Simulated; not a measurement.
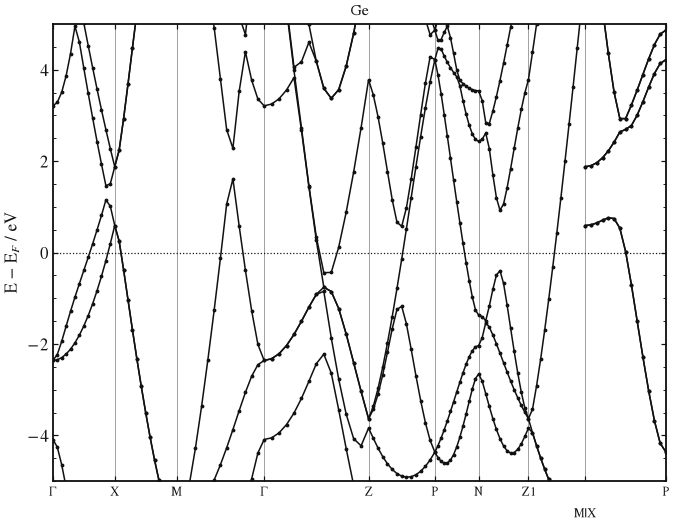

Band structure of Ge, space group I4_1/amd, 2 atoms in the primitive cell (a = 5.149 Å, c = 2.795 Å (tetragonal axes)). PBEsol, built-in PAW, no spin polarisation, no spin-orbit coupling, 11×11×11 k mesh, 420 eV cutoff, Fermi-Dirac smearing of 0.05 eV. Energies are counted from the Fermi level.

A metal: bands cross the Fermi level along this path. At Z the nearest levels lie 3.63 eV below and 3.78 eV above the Fermi level.

The PAW data sets were made with another functional. This isn't the form of Ge at room conditions, which is diamond. Bands are joined in order of energy, so crossings between the computed points show as kinks or gaps. In reduced coordinates of the cell that was run, X is (0, 0, 0.5), M is (−0.5, 0.5, 0.5), Z is (0.324, 0.324, −0.324), P is (0.25, 0.25, 0.25), N is (0, 0.5, 0) and Z1 is (−0.324, 0.676, 0.324).

The PBEsol band structure behind this (2 atoms in its input) took 3.1 s on 2 threads of Arm Neoverse V2, with a peak memory of 0.35 GiB. The host was shared, and the program was a development build.
